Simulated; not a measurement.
System: Si2Mo.

The calculation's input:

```
crystal:
  lattice:
    - [4.5744403909, 0.0, 0.0]
    - [-2.2872201955, 3.9615815866, 0.0]
    - [0.0, 0.0, 6.5665572496]
  atoms:
    - { symbol: Si, position: [0.1641680652, 0.8358319348, 0.8333333333] }
    - { symbol: Si, position: [0.3283361304, 0.1641680652, 0.1666666667] }
    - { symbol: Si, position: [0.8358319348, 0.6716638696, 0.5] }
    - { symbol: Si, position: [0.8358319348, 0.1641680652, 0.8333333333] }
    - { symbol: Si, position: [0.6716638696, 0.8358319348, 0.1666666667] }
    - { symbol: Si, position: [0.1641680652, 0.3283361304, 0.5] }
    - { symbol: Mo, position: [0.5, 0.0, 0.5] }
    - { symbol: Mo, position: [0.0, 0.5, 0.1666666667] }
    - { symbol: Mo, position: [0.5, 0.5, 0.8333333333] }
basis:
  ecutwfc: 420
kpoints:
  mp_grid: { grid: [12, 12, 6] }
hamiltonian:
  xc: pbesol
scf:
  occupations: { method: gaussian, width: 0.15 }
output:
  forces: true
  stress: true
  eigenvalues: true
  write_density: true
  write_potential: true
  elf: true
  volumetric_format: npy
```

Launched as:

```sh
dft run input.yaml --threads 2 --pin off --max-ram 5120MiB --backend cpu --events-out ev --progress --plain --runs-dir out
```

Below, planes, directions and counts refer to the conventional cell (a = 4.57 Å, b = 4.57 Å, c = 6.57 Å, α = 90.00°, β = 90.00°, γ = 120.00°).

Space group P6₂22; a cell that goes back to a database of computed crystals (as listed there, or changed since), not necessarily the ambient phase; computed without spin polarisation.

These are results of DFT PBEsol, scalar-relativistic, plane waves, PAW, not measurements.

Q: What will maps of the valence pseudo-density and electron localisation function show?

A: Si–Si (2.60 Å): ρ at the midpoint is about 0.34 e/Å³; the ELF peaks at about 0.65 between the atoms.
Si–Mo (2.66 Å): the density is about 0.38 e/Å³ at the midpoint; the ELF peaks at about 0.70 in the valence shell of Si, 0.9 Å from its nucleus, and is about 0.40 at the midpoint.

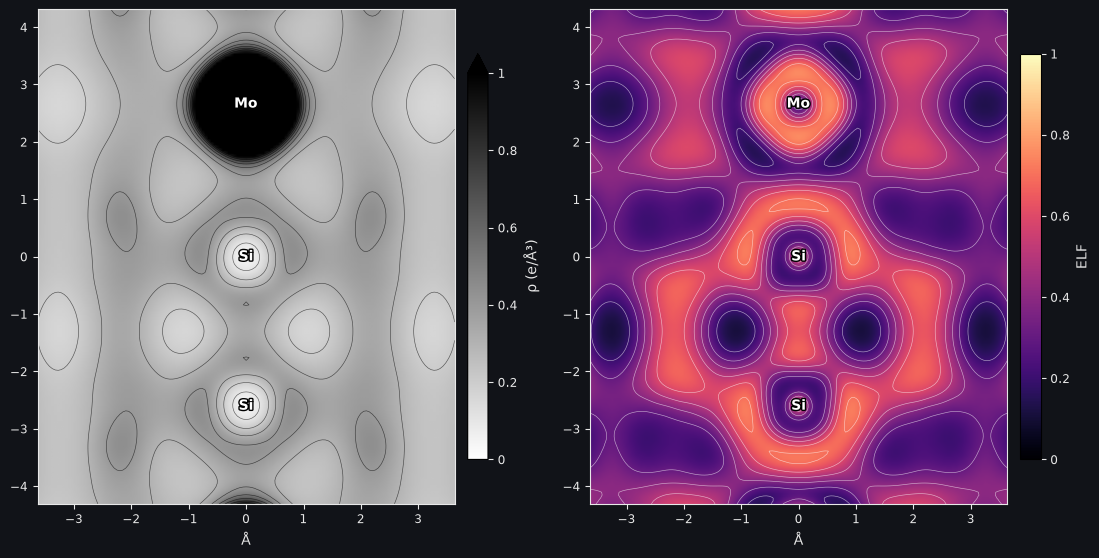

Computed valence pseudo-density and electron localisation function on the (110) plane of the conventional cell, in this order. 

Core electrons are frozen (PAW), and the valence fields are smoothed inside the atomic spheres.

A run of the PBEsol single point behind this (9 atoms in its input) needed 34 s of wall time on 2 threads of Intel Xeon at 2.5 GHz (Skylake/Cascade Lake), with a peak memory of 0.58 GiB. The host was shared, and the program was a development build.
